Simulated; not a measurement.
# AlCr2B2: starts and ends of a spin-polarised SCF, part 2 of 2

Wanted: the lowest electronic state of AlCr2B2 in this cell. One SCF may end in a higher state, so several starts are tried. The cell (5 atoms) is AlCr$_{2}$B$_{2}$ in its deposited structure (space group Cmmm). Source: COD entry 4343334.

DFT PBEsol, PAW, plane waves, scalar-relativistic. The steps go on from the part before.

## (6) Parallel moments scaled by 0.03, plain SCF

input.yaml reads:

```yaml
crystal:
  lattice:
    - [1.46865, -5.52565, 0.0]
    - [1.46865, 5.52565, 0.0]
    - [0.0, 0.0, 2.9675]
  atoms:
    - { symbol: Cr, position: [0.85314, 0.14686, 0.0], spin: 0.09 }
    - { symbol: Cr, position: [0.14686, 0.85314, 0.0], spin: 0.09 }
    - { symbol: Al, position: [0.5, 0.5, 0.5] }
    - { symbol: B, position: [0.70599, 0.29401, 0.5] }
    - { symbol: B, position: [0.29401, 0.70599, 0.5] }
magnetization:
  spin_polarized: true
hamiltonian:
  xc: pbesol
  pseudopotentials: { kind: paw }
basis:
  ecutwfc: 420
kpoints:
  mp_grid: { grid: [7, 7, 7] }
scf:
  occupations: { method: fermi_dirac, width: 0.1 }
  lower_state_search: "off"
output:
  forces: true
  stress: true
```

What it wrote, shortened:

```text
[... 26 lines as in an earlier run ...]
Starting moments: Σ|m| = 0.18 μB on 2 of 5 sites
[... 2 lines as in an earlier run ...]
SCF iter   1: F=—  HF=-7540.004791 eV  |F-HF|=—  |Δ(HF+E_count)|=         —  Δρ=1.48e-1 (↑1.48e-1 ↓1.39e-1)  dr2=4.71e1  dr2_m=9.48e-3  M=0.044 μB ∫|m|=0.059 μB  β_m=0.30  ethr=3.10e-3  ⟨swp⟩=5.8  Hψ=12904  notcnv=0
[...]
[... 1 line as in an earlier run ...]
[...]
spin-set hold released at iteration 9 (site moments contracting): the magnetisation degrees of freedom join the quasi-Newton model from the next iteration; the mixer history was flushed
[...]
SCF iter  17: F=-7530.776914 eV  HF=-7530.776914 eV  |F-HF|=8.37e-11  |Δ(HF+E_count)|=   2.85e-9  Δρ=4.71e-7 (↑1.99e-7 ↓4.71e-7)  dr2=1.21e-10  dr2_m=3.26e-11  M=-0.000 μB ∫|m|=0.000 μB  ethr=4.39e-11  ⟨swp⟩=1.8  Hψ=7614  notcnv=0
WARN: the starting moments were not kept: the SCF closed with an absolute magnetisation of 2.9e-5 μB, where they sum to 0.18 μB in size (2 sites). That is at most 0.1 of that sum. Measured as dr2_m measures the in/out step, that magnetisation stands 3.6e-10 eV from none, at or under the [...]
SCF converged after 17 iterations
Magnetization: -0.0000 μB (18.5000 up, 18.5000 down)
Absolute magnetization: 0.0000 μB (∫|ρ↑−ρ↓|, with the PAW one-centre terms)
Spin contamination: 0.0000 ħ² per cell (⟨S²⟩ above its minimum at these occupations)
Per-site moments (μB) at R_I (Å): [(-1.1351368262909884e-5, 0.9023725075920906), (-1.1351368262909886e-5, 0.9023725075920906), (2.782699398049015e-7, 0.9390386308875003), (9.165974120924186e-7, 0.7266497519974042), (9.165974120924192e-7, 0.7266497519974042)]
Free energy (F): -7530.776914 eV
[...]
E sigma→0 (E₀):  -7530.732988 eV
Entropy (-TS):   -0.087854 eV (-17.571 meV/atom)
Fermi energy:    14.970751 eV
[... 28 lines left out: energy terms, forces, stress ...]
```

Wall time 8.7 s (2 threads of an Arm CPU, shared host); peak memory 0.41 GiB.

Nothing new: the 17 iterations lead to the state found in step 2 (non-magnetic).

## (7) Moments ++ scaled by 0.65, plain SCF

Edit input.yaml of step 6 so:

```diff
@@ -6,4 +6,4 @@
   atoms:
-    - { symbol: Cr, position: [0.85314, 0.14686, 0.0], spin: 0.09 }
-    - { symbol: Cr, position: [0.14686, 0.85314, 0.0], spin: 0.09 }
+    - { symbol: Cr, position: [0.85314, 0.14686, 0.0], spin: 1.95 }
+    - { symbol: Cr, position: [0.14686, 0.85314, 0.0], spin: 1.95 }
     - { symbol: Al, position: [0.5, 0.5, 0.5] }
```

What it wrote, shortened:

```text
[... 10 lines as in an earlier run ...]
Bands: 26, of which v1, the nominal top of the filled ones, is band 19 counted from 1 (18 counted from 0)
[... 15 lines as in an earlier run ...]
Starting moments: Σ|m| = 3.9 μB on 2 of 5 sites
[... 2 lines as in an earlier run ...]
SCF iter   1: F=—  HF=-7538.977521 eV  |F-HF|=—  |Δ(HF+E_count)|=         —  Δρ=2.31e-1 (↑2.31e-1 ↓7.15e-2)  dr2=4.60e1  dr2_m=4.10e0  M=1.136 μB ∫|m|=1.411 μB  β_m=0.30  ethr=3.10e-3  ⟨swp⟩=5.9  Hψ=13703  notcnv=0
[...]
[... 1 line as in an earlier run ...]
[...]
spin-set hold released at iteration 9 (site moments contracting): the magnetisation degrees of freedom join the quasi-Newton model from the next iteration; the mixer history was flushed
[...]
SCF iter  18: F=-7530.776914 eV  HF=-7530.776914 eV  |F-HF|=1.30e-9  |Δ(HF+E_count)|=  9.19e-11  Δρ=1.03e-6 (↑1.03e-6 ↓7.36e-7)  dr2=1.35e-9  dr2_m=1.42e-11  M=0.000 μB ∫|m|=0.000 μB  ethr=6.41e-12  ⟨swp⟩=1.0  Hψ=8880  notcnv=0
WARN: the starting moments were not kept: the SCF closed with an absolute magnetisation of 1.1e-5 μB, where they sum to 3.9 μB in size (2 sites). That is at most 0.1 of that sum. Measured as dr2_m measures the in/out step, that magnetisation stands 4.7e-11 eV from none, at or under the [...]
SCF converged after 18 iterations
Magnetization: 0.0000 μB (18.5000 up, 18.5000 down)
Absolute magnetization: 0.0000 μB (∫|ρ↑−ρ↓|, with the PAW one-centre terms)
Spin contamination: 0.0000 ħ² per cell (⟨S²⟩ above its minimum at these occupations)
Per-site moments (μB) at R_I (Å): [(4.145083663706209e-6, 0.9023725075920906), (4.145083663706205e-6, 0.9023725075920906), (-3.67741973945355e-7, 0.9390386308875003), (-2.9384652807179357e-7, 0.7266497519974042), (-2.938465280717935e-7, 0.7266497519974042)]
Free energy (F): -7530.776914 eV
[...]
E sigma→0 (E₀):  -7530.732988 eV
Entropy (-TS):   -0.087854 eV (-17.571 meV/atom)
Fermi energy:    14.970761 eV
[... 28 lines left out: energy terms, forces, stress ...]
```

Run time: 9.3 s. Hardware: 2 threads of an Arm CPU, shared host; peak memory 0.41 GiB.

This is the state of step 2 again (non-magnetic), after 18 iterations.

## (8) A moment on one site alone, plain SCF

Edit input.yaml of step 7 so:

```diff
@@ -6,4 +6,4 @@
   atoms:
-    - { symbol: Cr, position: [0.85314, 0.14686, 0.0], spin: 1.95 }
-    - { symbol: Cr, position: [0.14686, 0.85314, 0.0], spin: 1.95 }
+    - { symbol: Cr, position: [0.85314, 0.14686, 0.0], spin: 3.0 }
+    - { symbol: Cr, position: [0.14686, 0.85314, 0.0] }
     - { symbol: Al, position: [0.5, 0.5, 0.5] }
```

What it wrote, shortened:

```text
[... 10 lines as in an earlier run ...]
Bands: 25, of which v1, the nominal top of the filled ones, is band 19 counted from 1 (18 counted from 0)
[... 2 lines as in an earlier run ...]
Magnetic group: BNS 38.187 (UNI 285), of the structure as read, at distance tolerance 3.6e-5 Å
[... 12 lines as in an earlier run ...]
Starting moments: Σ|m| = 3 μB on 1 of 5 sites
[... 2 lines as in an earlier run ...]
SCF iter   1: F=—  HF=-7539.130355 eV  |F-HF|=—  |Δ(HF+E_count)|=         —  Δρ=1.97e-1 (↑1.97e-1 ↓1.11e-1)  dr2=4.58e1  dr2_m=2.53e0  M=0.882 μB ∫|m|=1.223 μB  β_m=0.30  ethr=3.10e-3  ⟨swp⟩=5.9  Hψ=13379  notcnv=0
[...]
[... 1 line as in an earlier run ...]
[...]
spin-set hold released at iteration 6 (the charge has settled, or the pull on large starting moments outlasts its swing): the magnetisation degrees of freedom join the quasi-Newton model from the next iteration; the mixer history was flushed
[...]
SCF iter  21: F=-7530.776914 eV  HF=-7530.776914 eV  |F-HF|=1.87e-9  |Δ(HF+E_count)|=  1.98e-10  Δρ=8.21e-7 (↑7.82e-7 ↓8.21e-7)  dr2=1.91e-9  dr2_m=1.53e-11  M=0.000 μB ∫|m|=0.000 μB  ethr=1.50e-11  ⟨swp⟩=1.1  Hψ=7271  notcnv=0
WARN: the starting moments were not kept: the SCF closed with an absolute magnetisation of 1.0e-5 μB, where they sum to 3 μB in size (1 site). That is at most 0.1 of that sum. Measured as dr2_m measures the in/out step, that magnetisation stands 4.8e-11 eV from none, at or under the [...]
SCF converged after 21 iterations
Magnetization: 0.0000 μB (18.5000 up, 18.5000 down)
Absolute magnetization: 0.0000 μB (∫|ρ↑−ρ↓|, with the PAW one-centre terms)
Spin contamination: 0.0000 ħ² per cell (⟨S²⟩ above its minimum at these occupations)
Per-site moments (μB) at R_I (Å): [(5.309124607725492e-6, 0.9023725075920906), (1.6122397670206474e-6, 0.9023725075920906), (-2.2323891465224952e-8, 0.9390386308875003), (2.044865989892291e-8, 0.7266497519974042), (-2.5188361483263676e-7, 0.7266497519974042)]
Free energy (F): -7530.776914 eV
[...]
E sigma→0 (E₀):  -7530.732988 eV
Entropy (-TS):   -0.087854 eV (-17.571 meV/atom)
Fermi energy:    14.970750 eV
[... 28 lines left out: energy terms, forces, stress ...]
```

Wall time 19 s (2 threads of an Arm CPU, shared host); peak memory 0.45 GiB.

The run ends in the same state as step 2 (non-magnetic); it took 21 iterations.

## (9) Parallel moments, Broyden mixing, no switch to direct minimisation

Edit input.yaml of step 8 so:

```diff
@@ -7,3 +7,3 @@
     - { symbol: Cr, position: [0.85314, 0.14686, 0.0], spin: 3.0 }
-    - { symbol: Cr, position: [0.14686, 0.85314, 0.0] }
+    - { symbol: Cr, position: [0.14686, 0.85314, 0.0], spin: 3.0 }
     - { symbol: Al, position: [0.5, 0.5, 0.5] }
@@ -23,2 +23,4 @@
   lower_state_search: "off"
+  algorithm: density_mixing
+  mixing: { algorithm: broyden, beta: 0.3 }
 output:
```

What it wrote, shortened:

```text
[... 26 lines as in an earlier run ...]
Starting moments: Σ|m| = 6 μB on 2 of 5 sites
[... 2 lines as in an earlier run ...]
SCF iter   1: F=—  HF=-7538.176130 eV  |F-HF|=—  |Δ(HF+E_count)|=         —  Δρ=2.37e-1 (↑2.37e-1 ↓7.13e-2)  dr2=4.49e1  dr2_m=5.08e0  M=1.927 μB ∫|m|=2.276 μB  β_m=0.30  ethr=3.10e-3  ⟨swp⟩=5.9  Hψ=14198  notcnv=0
[...]
[... 1 line as in an earlier run ...]
[...]
[... 1 line as in an earlier run ...]
[...]
SCF iter  20: F=-7530.776914 eV  HF=-7530.776914 eV  |F-HF|=1.08e-9  |Δ(HF+E_count)|=   2.47e-7  Δρ=8.92e-7 (↑8.92e-7 ↓8.63e-7)  dr2=9.15e-10  dr2_m=1.10e-11  M=0.000 μB ∫|m|=0.000 μB  ethr=5.75e-12  ⟨swp⟩=4.0  Hψ=9308  notcnv=0
WARN: the starting moments were not kept: the SCF closed with an absolute magnetisation of 6.2e-5 μB, where they sum to 6 μB in size (2 sites). That is at most 0.1 of that sum. Measured as dr2_m measures the in/out step, that magnetisation stands 1.7e-9 eV from none, at or under the [...]
this state was not tested for a lower state beside it, because the mixer in use, unlike msr1, does not test its closes by its own steps (another_mixer; see scf.mixing.algorithm and scf.lower_state_search)
SCF converged after 20 iterations
Magnetization: 0.0001 μB (18.5000 up, 18.5000 down)
Absolute magnetization: 0.0001 μB (∫|ρ↑−ρ↓|, with the PAW one-centre terms)
Spin contamination: 0.0000 ħ² per cell (⟨S²⟩ above its minimum at these occupations)
Per-site moments (μB) at R_I (Å): [(2.4152871657997228e-5, 0.9023725075920906), (2.4152871657997228e-5, 0.9023725075920906), (-2.6308401778622324e-7, 0.9390386308875003), (-1.406622512012958e-6, 0.7266497519974042), (-1.4066225120129585e-6, 0.7266497519974042)]
Free energy (F): -7530.776914 eV
[...]
E sigma→0 (E₀):  -7530.732987 eV
Entropy (-TS):   -0.087854 eV (-17.571 meV/atom)
Fermi energy:    14.970751 eV
[... 28 lines left out: energy terms, forces, stress ...]
```

Wall time 10 s (2 threads of an Arm CPU, shared host); peak memory 0.41 GiB.

This is the state of step 2 again (non-magnetic), after 20 iterations.

## (10) Comparing the starts

```csv
step,iterations,state,moments of Cr1 Cr2 (μB),total (μB),gap (eV),pressure (GPa),above lowest (meV/atom)
2,15,1,0.00 0.00,0.00,none,-10.2,0.0
3,14,1,0.00 0.00,0.00,none,-10.2,0.0
4,7,1,0.00 0.00,0.00,none,-10.2,0.0
5,16,1,0.00 0.00,0.00,none,-10.2,0.0
6,17,1,0.00 0.00,0.00,none,-10.2,0.0
7,18,1,0.00 0.00,0.00,none,-10.2,0.0
8,21,1,0.00 0.00,0.00,none,-10.2,0.0
9,20,1,0.00 0.00,0.00,none,-10.2,0.0
```

States are numbered from the lowest. Starts by step: 2 parallel moments, plain SCF; 3 opposed moments +-, plain SCF; 4 no spin polarisation; 5 spin on, no moments given (the program may seed its own), plain SCF; 6 parallel moments scaled by 0.03, plain SCF; 7 moments ++ scaled by 0.65, plain SCF; 8 a moment on one site alone, plain SCF; 9 parallel moments, Broyden mixing, no switch to direct minimisation.

The 8 runs of this session took 79 s in all, from 2.3 s to 19 s each.

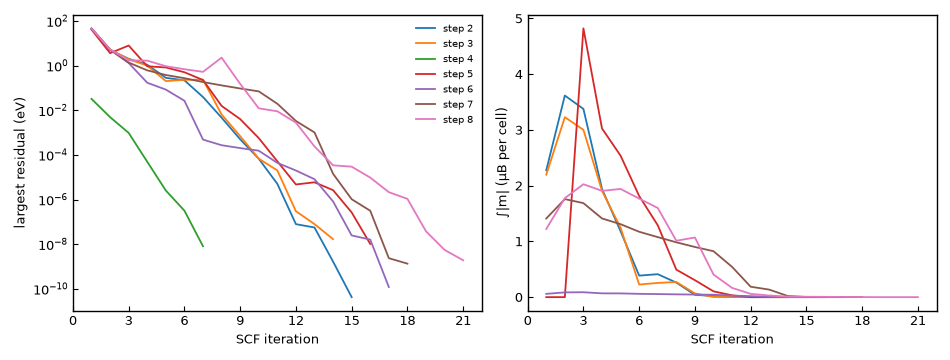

Residual and absolute moment along the iterations (7 of the 8 runs).

## (11) Summary of results

This closing draws on all 2 parts.

| quantity | value |
| --- | --- |
| distinct states | 1 from 8 converged runs |
| lowest state from plain starts | non-magnetic |
| total moment | 0.00 μB per cell |
| gap on the k-mesh | none |
| pressure | -10.2 GPa |
| largest force | 0.533 eV/Å |

What this shows: The 8 converged runs end in 1 distinct state. Spin polarisation gains nothing here: every starting moment dies out. These are lowest states among those tried, not proven ground states.
